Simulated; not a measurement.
## Electronic structure of ZnS in real space

Input

```
crystal:
  lattice:
    - [5.3890263884, 0.0, 0.0]
    - [0.0, -5.3890263884, 0.0]
    - [0.0, 0.0, -5.3890263884]
  atoms:
    - { symbol: Zn, position: [0.0147613886, 0.0147613886, 0.0] }
    - { symbol: Zn, position: [0.5, 0.5, 0.0] }
    - { symbol: Zn, position: [0.5, 0.0, 0.5] }
    - { symbol: Zn, position: [0.0, 0.5, 0.5] }
    - { symbol: S, position: [0.75, 0.75, 0.75] }
    - { symbol: S, position: [0.25, 0.25, 0.75] }
    - { symbol: S, position: [0.25, 0.75, 0.25] }
    - { symbol: S, position: [0.75, 0.25, 0.25] }
basis:
  ecutwfc: 500
kpoints:
  mp_grid: { grid: [4, 4, 4] }
hamiltonian:
  xc: r2scan
scf:
  occupations: { method: gaussian, width: 0.05 }
output:
  forces: true
  stress: true
  eigenvalues: true
  write_density: true
  write_potential: true
  elf: true
  volumetric_format: npy
```

Command:

```sh
dft run input.yaml --threads 1 --pin off --max-ram 2560MiB --backend cpu --events-out ev --progress --plain --runs-dir out
```

Below, planes, directions and counts refer to the conventional cell (a = 7.62 Å, b = 7.62 Å, c = 5.39 Å, α = 90.00°, β = 90.00°, γ = 90.00°).

Space group Cm; changed on purpose from its base cell (atom 1 (Zn) moved +0.113 A along Cartesian [1 -1 0]); not relaxed (largest force 0.8 eV/Å).

Theory: DFT r2SCAN, scalar-relativistic, plane waves, PAW.

In a PAW calculation such maps are meaningful between the atoms, not at the nuclei.

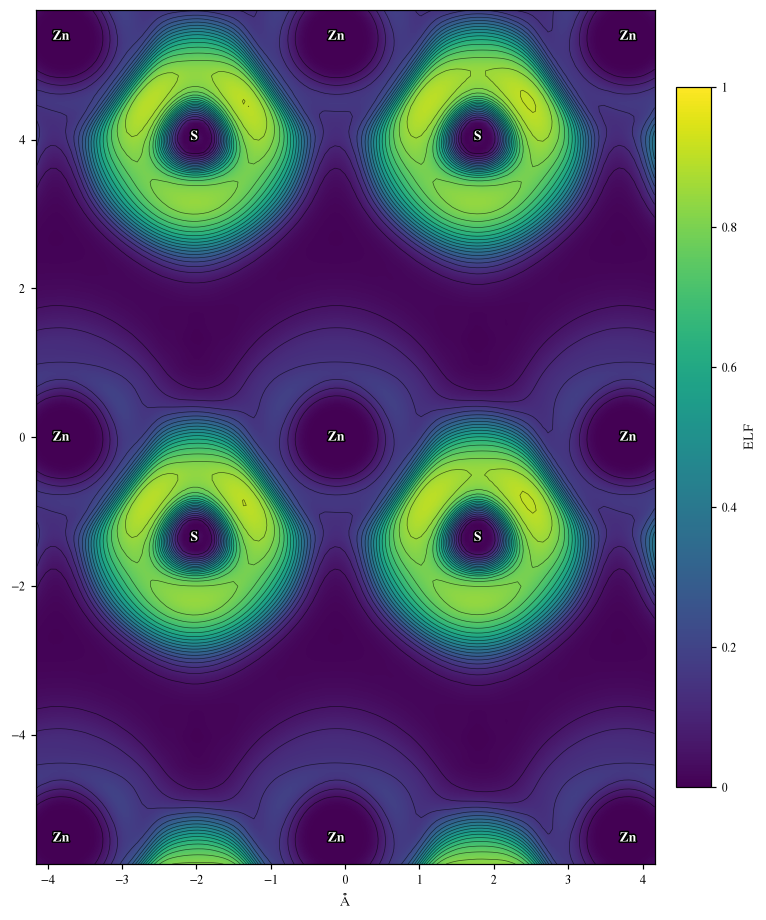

Figure 1. Electron localisation function on the (010) plane of the conventional cell.

Question: Read the bonding off the picture.

Answer:
- The section cuts through Zn and S sites.
- Zn–S (2.24 Å): the ELF peaks at about 0.90 in the valence shell of S, 0.8 Å from its nucleus, and is about 0.60 at the midpoint.
- Zn–S (2.33 Å): the ELF peaks at about 0.90 in the valence shell of S, 0.8 Å from its nucleus, and is about 0.60 at the midpoint.
- Zn–S (2.43 Å): the ELF peaks at about 0.90 in the valence shell of S, 0.8 Å from its nucleus, and is about 0.55 at the midpoint.

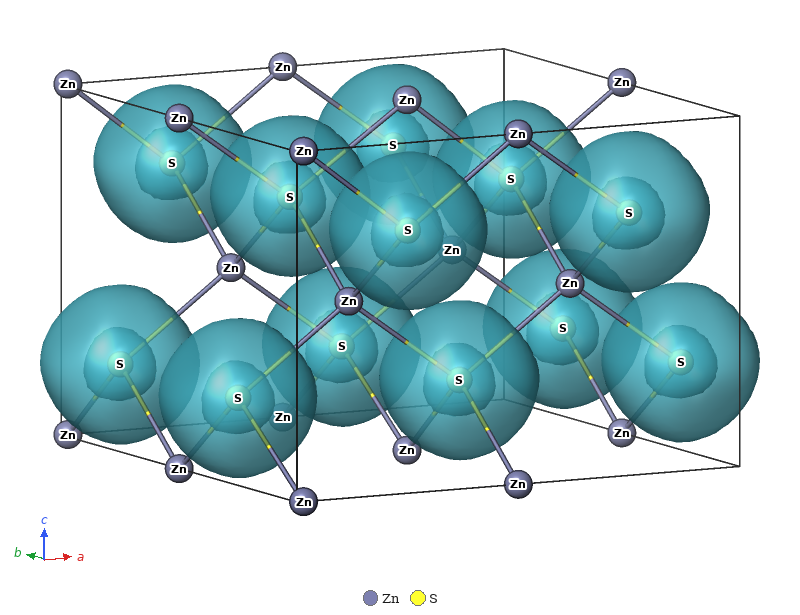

Figure 2. Isosurface of the electron localisation function at 0.7 (cyan), seen at an oblique angle. Core shells and regions of very low density are left out. Sticks mark near contacts.

Question: Identify the bonds, lone pairs and shells in this picture.

Answer: At this value the surface marks out eight regions wrapped around S (the valence shell of each), counted in one cell of 16 atoms. Any copies at cell faces, edges or corners count once.

Question: Does the calculation give a band gap?

Answer: It is gapped, with a Kohn–Sham gap of 2.7 eV at the computed k-points, an upper bound to the gap of this method.

Cost: the r2SCAN single point behind this (8 atoms in its input) took 40 s on one thread of Intel Xeon at 2.7 GHz, with a peak memory of 0.68 GiB. The host was shared with other jobs. The program was a development build.
